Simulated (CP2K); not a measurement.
**Energy of Hf along an even scaling of the cell**

System: Hf (1 atom in the cell).
Method: Kohn-Sham DFT of a periodic cell, PBEsol, GTH-PBE with UZH-TZVP basis, no spin polarisation (CP2K 2026.2).

The 6 runs differ only in the geometry, by an even scaling of the cell at fixed fractional positions. The structure derives from an entry of the Crystallography Open Database.

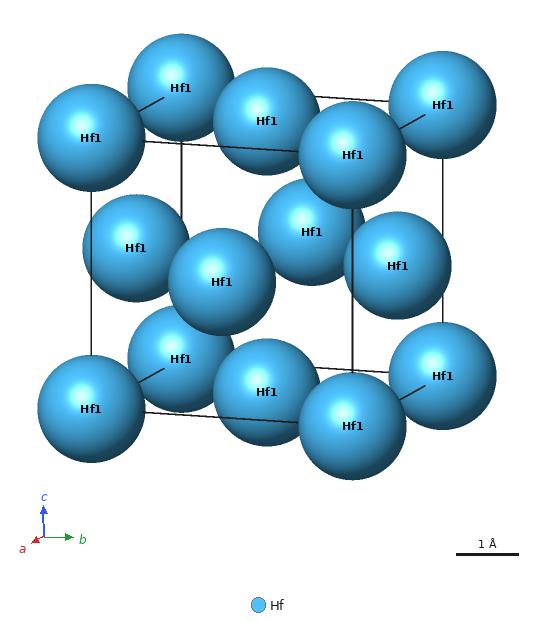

Figure 1. The structure of run 4 (spheres-only view of the cell 4 times as large as that of the calculation, set on its symmetry axes, seen slightly off an axis; atoms are numbered from 1 in the order of the input). An atom can appear more than once, as a periodic image.

### Input of run 4
```
&GLOBAL
  PROJECT hf_eos
  RUN_TYPE ENERGY_FORCE
  PRINT_LEVEL LOW
&END GLOBAL
&FORCE_EVAL
  METHOD QS
  STRESS_TENSOR ANALYTICAL
  &DFT
    BASIS_SET_FILE_NAME BASIS_MOLOPT_UZH
    POTENTIAL_FILE_NAME POTENTIAL_UZH
    WFN_RESTART_FILE_NAME previous-RESTART.kp
    &MGRID
      CUTOFF 450
      REL_CUTOFF 60
      NGRIDS 4
    &END MGRID
    &QS
      METHOD GPW
      EPS_DEFAULT 1.0E-10
    &END QS
    &KPOINTS
      SCHEME MONKHORST-PACK 10 10 10
      GAMMA_CENTERED T
      SYMMETRY T
      SYMMETRY_BACKEND SPGLIB
    &END KPOINTS
    &SCF
      SCF_GUESS RESTART
      EPS_SCF 1.0E-6
      MAX_SCF 100
      ADDED_MOS 11
      CHOLESKY OFF
      EPS_EIGVAL 1.0E-7
      &DIAGONALIZATION ON
        ALGORITHM STANDARD
      &END DIAGONALIZATION
      &MIXING ON
        METHOD BROYDEN_MIXING
        ALPHA 0.4
        BETA 1.5
        NBUFFER 8
      &END MIXING
      &SMEAR ON
        METHOD FERMI_DIRAC
        ELECTRONIC_TEMPERATURE 580.23
      &END SMEAR
    &END SCF
    &XC
      &XC_FUNCTIONAL
        &GGA_X_PBE_SOL
        &END GGA_X_PBE_SOL
        &GGA_C_PBE_SOL
        &END GGA_C_PBE_SOL
      &END XC_FUNCTIONAL
    &END XC
    &PRINT
      &KPOINTS ON
      &END KPOINTS
      &MULLIKEN ON
      &END MULLIKEN
      &MO ON
        ENERGIES T
        OCCUPATION_NUMBERS T
        &EACH
          QS_SCF 0
        &END EACH
        ADD_LAST NUMERIC
      &END MO
    &END PRINT
  &END DFT
  &SUBSYS
    &CELL
      A 3.1603464635 0.0000000000 0.0000000000
      B 1.5801732317 2.7369403221 0.0000000000
      C 1.5801732317 0.9123134407 2.5804120820
      PERIODIC XYZ
    &END CELL
    &COORD
      SCALED
      Hf  0.0000000000 0.0000000000 0.0000000000
    &END COORD
    &KIND Hf
      BASIS_SET TZVP-MOLOPT-PBE-GTH-q12
      POTENTIAL GTH-PBE-q12
    &END KIND
    &PRINT
      &ATOMIC_COORDINATES ON
      &END ATOMIC_COORDINATES
      &CELL ON
      &END CELL
      &SYMMETRY ON
      &END SYMMETRY
    &END PRINT
  &END SUBSYS
  &PRINT
    &FORCES ON
    &END FORCES
    &STRESS_TENSOR ON
    &END STRESS_TENSOR
  &END PRINT
&END FORCE_EVAL
```

Command:
```bash
OMP_NUM_THREADS=1 cp2k.psmp -i hf_eos.inp -o hf_eos.out
```

Run 2 differs from it as follows:
```diff
-      A 3.1603464635 0.0000000000 0.0000000000
-      B 1.5801732317 2.7369403221 0.0000000000
-      C 1.5801732317 0.9123134407 2.5804120820
+      A 3.0971225002 0.0000000000 0.0000000000
+      B 1.5485612500 2.6821867638 0.0000000000
+      C 1.5485612500 0.8940622546 2.5287899321
```

### Results, with one run withheld

```tsv
run	volume per atom (Å³)	free energy per atom, from the lowest run given (meV)	pressure (GPa)
1	20.569	22.27	6.76
2	21.007	?	?
3	21.444	0.00	1.59
4	22.320	3.28	−2.67
5	22.757	13.11	−4.49
6	23.195	27.68	−6.15
```

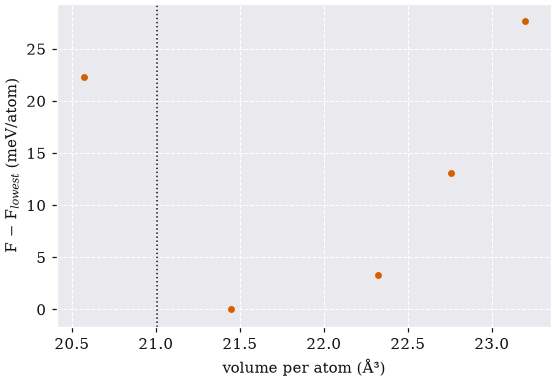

Figure 2. Free energy per atom of the runs given; the dotted line marks run 2.

Fit the runs given and predict run 2.

A cubic polynomial in V^(−2/3) (the Birch–Murnaghan form), fitted to the 5 runs given, misses them by at most 0.02 meV per atom. With x = V^(−2/3) − 0.12728 Å⁻², it reads F = −0.40221 − 2116 x + 1.0074e+06 x² − 8.0191e+05 x³ (meV per atom). At run 2 it gives 7.61 meV per atom, and the run itself gives 7.67. The slope of the fit gives a pressure −dF/dV of 4.03 GPa there, and the run prints 4.06 GPa. The fit has its minimum at 21.752 Å³ per atom, where V d²F/dV² gives 108 GPa: the bulk modulus at this level, since symmetry fixes the shape and the positions.

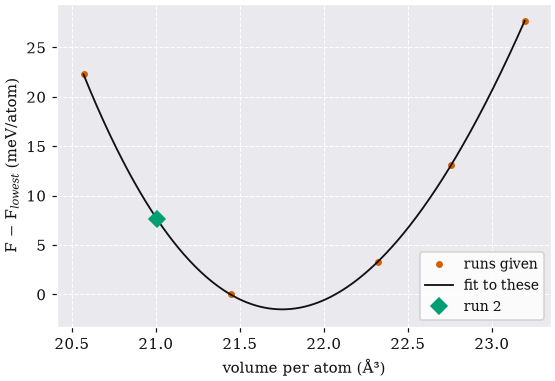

Figure 3. The fit and the withheld run.

### Some lines of the output (run 2)
```
[...]
 CELL| Volume [angstrom^3]:                                            21.006812
 CELL_REF| Volume [angstrom^3]:                                        21.006812
                        Smear method:                                FERMI_DIRAC
  Step     Update method      Time    Convergence         Total energy    Change
  Fermi energy:                                                 0.40193606444338
  Total energy:                                               -49.21341519822314
  Total energy (extrapolated to T->0):                        -49.21322938821548
 MO| E(Fermi):            0.401936 a.u.         10.937237 eV
 MO| Band gap:            0.145634 a.u.          3.962904 eV
 MO| Band gap:            0.154386 a.u.          4.201045 eV
```

Notes: Spin–orbit coupling is left out, which matters for Hf.

Run times: 6 timed runs behind this (PBEsol single point) needed 35 to 48 s of wall time each (median 41 s), on one thread of Arm Neoverse V2. The hosts were shared with other jobs, which can slow a run.
